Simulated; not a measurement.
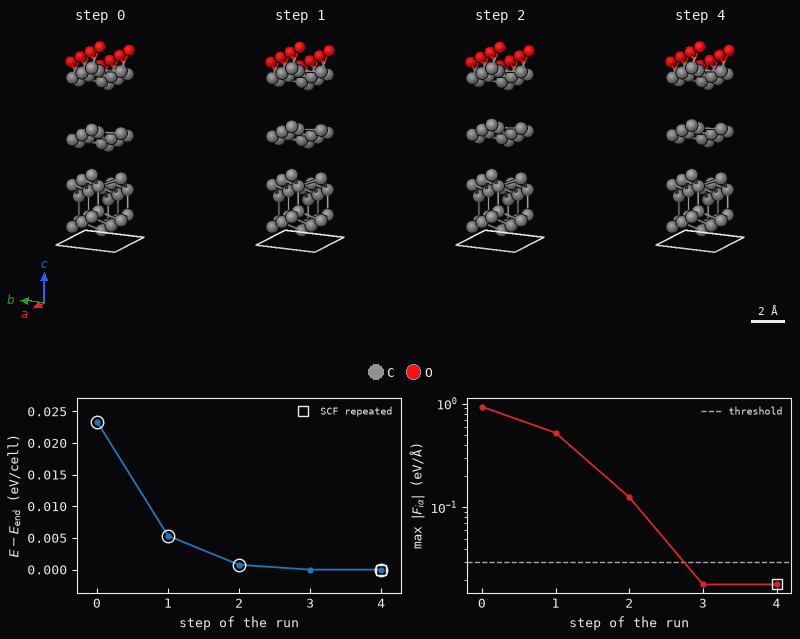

Frames of a constrained relaxation of a slab of composition C$_{8}$O (cut from the P6_3/mmc phase), marked on the history of the run. The picture is a ball-and-stick view of the 3 × 2 repeat of the cell, outlined in the plane, without the vacuum, seen from a free direction.

Case: O put at a bridge C-C site. The slab is the (0 0 1) face of C with O on it. 4 atoms are held fixed.

Method: DFT PBEsol, scalar-relativistic, plane waves, PAW.

The input:
```yaml
crystal:
  lattice:
    - [2.4988149563, 0.0, 0.0]
    - [-1.2494074781, 2.1640372315, 0.0]
    - [0.0, 0.0, 25.763868273]
  atoms:
    - { symbol: C, position: [0.3333333333, 0.6666666667, 0.3299194015] }
    - { symbol: C, position: [0.6666666667, 0.3333333333, 0.3502041956] }
    - { symbol: C, position: [0.6666666667, 0.3333333333, 0.4106688376] }
    - { symbol: C, position: [0.3333333333, 0.6666666667, 0.4309536318] }
    - { symbol: C, position: [0.3333333333, 0.6666666667, 0.5397810781] }
    - { symbol: C, position: [0.6666666667, 0.3333333333, 0.540366199] }
    - { symbol: C, position: [0.6666666667, 0.3333333333, 0.6885465462] }
    - { symbol: C, position: [0.3333333333, 0.6666666667, 0.6885500108] }
    - { symbol: O, position: [0.0, 0.5, 0.7366794294], spin: 2.0 }
basis:
  ecutwfc: 420
kpoints:
  mp_grid: { grid: [12, 12, 1] }
hamiltonian:
  xc: pbesol
scf:
  occupations: { method: gaussian, width: 0.05 }
output:
  forces: true
  eigenvalues: true
  populations: true
magnetization:
  spin_polarized: true
relax:
  adjacent_minimum: "off"
  f_tol: 0.03
  max_steps: 70
  constraints: [{ sites: [0, 1, 2, 3] }]
efield:
  axis: 3
  dipole_correction: true
  ramp_width: 0.04
```

Run as
```bash
dft run input.yaml --threads 2 --pin off --max-ram 5120MiB --backend cpu --events-out ev --progress --plain --runs-dir out
```

Question: What happens along the run?

Answer: After 3 accepted moves (4 points after the start) the energy has fallen by 23.4 meV per cell of the calculation. The largest force component left free by the constraints goes from 0.94 to 0.018 eV/Å. 1 step only repeated the SCF at the same geometry. C5 moves most: 0.27 Å along the normal (+c). O stays in place. The cell stays as it was. Among the contacts that change: C7–C8 1.443 → 1.425 Å, C7–O9 1.435 → 1.421 Å, C7–C8 (another image) 1.443 → 1.452 Å. The program noted that the starting moments weren't kept. The run may lie on a higher electronic state than the lowest, so the end point isn't shown to be the ground-state structure. The run took 100 s on 2 threads of Intel(R) Xeon(R) 6975P-C (Granite Rapids), on a shared host, peak memory 0.96 GiB. From step 0 to 1: C atoms move most (0.19 Å), energy −18.1 meV per cell of the calculation. From step 1 to 2: C5 moves most (0.11 Å), energy −4.6 meV per cell of the calculation. From step 2 to 4: C5 moves most (0.03 Å), energy −0.8 meV per cell of the calculation.

```tsv
step	E − E(0), meV/atom	largest force component, eV/Å	note
0	0.00	0.9350	
1	-2.01	0.5239	
2	-2.52	0.1255	
3	-2.60	0.0181	
4	-2.60	0.0181	same geometry, SCF repeated
```

Limits of the set-up: the periodic images lie only 2.5 Å apart, so the values are limited by the cell's size.
